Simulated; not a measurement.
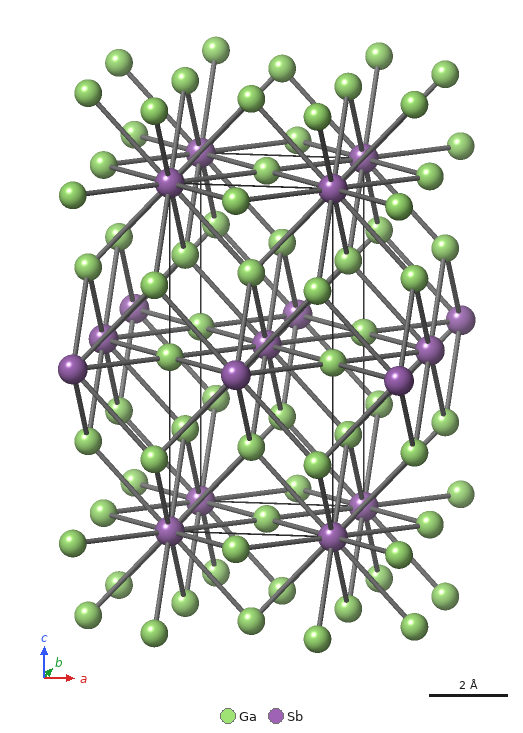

An orthographic ball-and-stick view of the structure, slightly off an axis. The edges of the conventional unit cell are marked. Every bond is drawn to its end, so some atoms lie outside the box.

Ga$_{3}$Sb, space group I4/mmm (No. 139), a = 4.26 Å, b = 4.26 Å, c = 9.09 Å, α = 90.00°, β = 90.00°, γ = 90.00°.

Computational set-up: DFT PBEsol, scalar-relativistic, plane waves, PAW, a kinetic-energy cutoff of 420 eV, k-points about 0.15 Å⁻¹ apart, Gaussian smearing of 0.1 eV, no spin polarisation.

What does the calculation say: metal or gapped?

Answer. No gap: in this calculation bands cross the Fermi level.

What is the computed pressure?

Answer. The computed pressure is 0.0 GPa, close to zero.

Starting structure: a structure listed in the Materials Project. Earlier steps of the study may have refined or changed the cell and positions. It was the input of a calculation with the program.

The PBEsol single point behind this (4 atoms in its input) took 78 s (wall time) on one thread of Intel Xeon 6975P-C (Granite Rapids), with a peak memory of 1.4 GiB. The host was shared, and the program was a development build.
